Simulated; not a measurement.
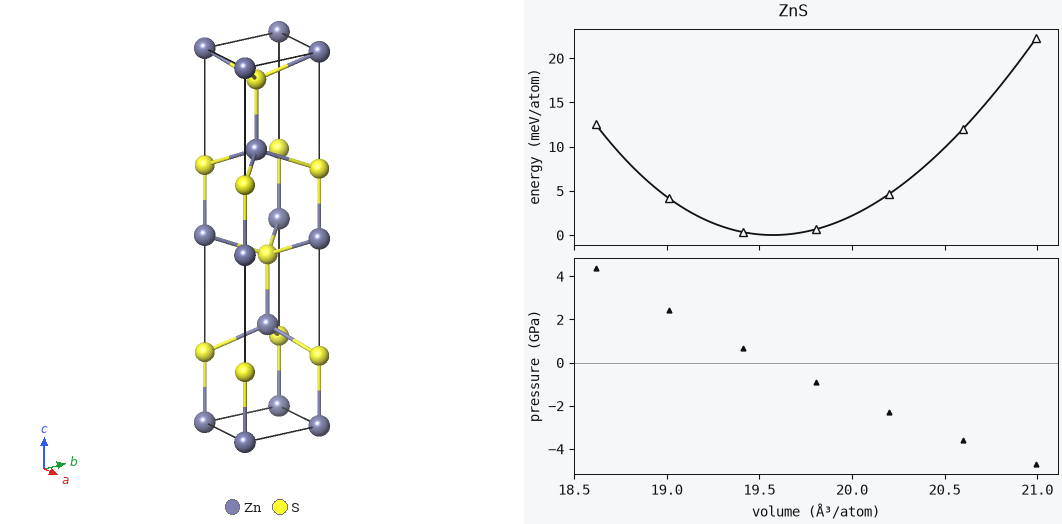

The figure shows the energy and pressure against volume for ZnS, space group P6_3mc (No. 186). The conventional cell is drawn beside the plot.

Structure:
```yaml
crystal:
  lattice:
    - [3.82270, 0.00000, 0.00000]
    - [-1.91135, 3.31056, 0.00000]
    - [0.00000, 0.00000, 12.52000]
  atoms:
    - { symbol: Zn, position: [0.66667, 0.33333, 0.75000] }
    - { symbol: Zn, position: [0.33333, 0.66667, 0.25000] }
    - { symbol: Zn, position: [0.00000, 0.00000, 0.50000] }
    - { symbol: Zn, position: [0.00000, 0.00000, 0.00000] }
    - { symbol: S, position: [0.66667, 0.33333, 0.93750] }
    - { symbol: S, position: [0.33333, 0.66667, 0.43750] }
    - { symbol: S, position: [0.00000, 0.00000, 0.68750] }
    - { symbol: S, position: [0.00000, 0.00000, 0.18750] }
```

Calculation: plane-wave DFT, no spin polarisation; energies at scaled volumes of the given cell, shape and fractions fixed, counted from the fit's minimum, third-order Birch-Murnaghan fit. Level: r2SCAN.

k mesh 8×8×3; occupations Fermi–Dirac; smearing width 0.05 eV; potentials built-in PAW; wave cutoff 500 eV; density cutoff 2000 eV.

> How stiff is the solid, and where is its volume at rest?

A third-order Birch–Murnaghan fit gives V0 = 19.57 Å³/atom, B0 = 78.4 GPa and B′ = 4.3.

> Read off the course of the pressure.

It falls from 4.39 GPa at volume 18.62 Å³/atom to −4.72 GPa at 20.99 Å³/atom, and changes sign near 19.58 Å³/atom.

Note: the atomic fractions, and in a volume scan the shape, are frozen while scaling, which makes layered, chain and framework solids too stiff.

Timing: the r2SCAN equation of state behind this (8 atoms in its input) took 95 s (wall time) on 2 threads of Intel Xeon Platinum 8488C (Sapphire Rapids). The host was shared with other jobs. The program was a development build.
